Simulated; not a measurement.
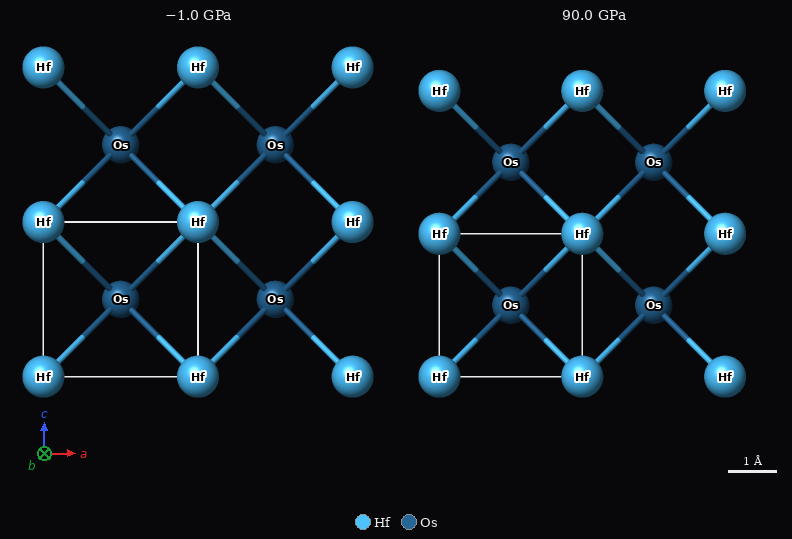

Crystalline HfOs (set up in Pm-3m), relaxed (cell and atoms) at several target pressures. The picture shows the first and the last member. A ball-and-stick model of the cell of the calculation, repeated 2 × 1 × 2 with one cell outlined, seen along the b axis.

Computed with an electronic-structure code: DFT PBEsol, scalar-relativistic, plane waves, PAW. (plane-wave cutoff 420 eV; k-point mesh 14 × 14 × 14; occupations gaussian; smearing width 0.1 eV; no spin polarisation; cell and atoms relaxed; force threshold 0.008 eV/Å)

```
pressure (GPa)  volume (Å³/atom)  a (Å)
          −1.0            16.831  3.229
           0.0            16.758  3.224
           1.0            16.692  3.220
           4.0            16.489  3.207
          12.0            16.013  3.176
          25.0            15.363  3.132
          50.0                 ?      ?
          90.0            13.282  2.984
```

Q: Fill in the missing row.

A: Murnaghan's form V = V₀(1 + B′P/B₀)^(−1/B′), with V₀ = 16.758 Å³ from the row at zero pressure, fits the other rows with B₀ = 243 GPa and B′ = 3.75 (largest miss 0.003 Å³). At 50.0 GPa it gives 16.758 × (1 + 3.75 × 50.0/243)^(−1/3.75) = 14.388 Å³ per atom. The calculation gives 14.396 Å³/atom (a = 3.065 Å). The estimate is 0.008 Å³/atom too low. From the first member to the last: Hf–Hf 3.229 → 2.984 Å, Hf–Os 2.796 → 2.584 Å.

The whole series:

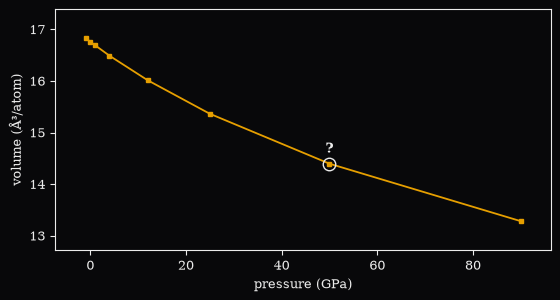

Each member starts from this one structure; whether another phase lies lower wasn't checked.

Run times: 8 of the runs behind this (inputs of 2 atoms) needed 10 to 36 s of wall time each (median 20 s), on one thread of Arm Neoverse V1 or Arm Neoverse V2. Of these: PBEsol cell relaxation, 36 s. Launch command of the longest: `dft run input.yaml --threads 1 --pin off --max-ram 3072MiB --backend cpu --events-out ev --progress --plain --runs-dir out`. The hosts were shared, and the program was a development build.
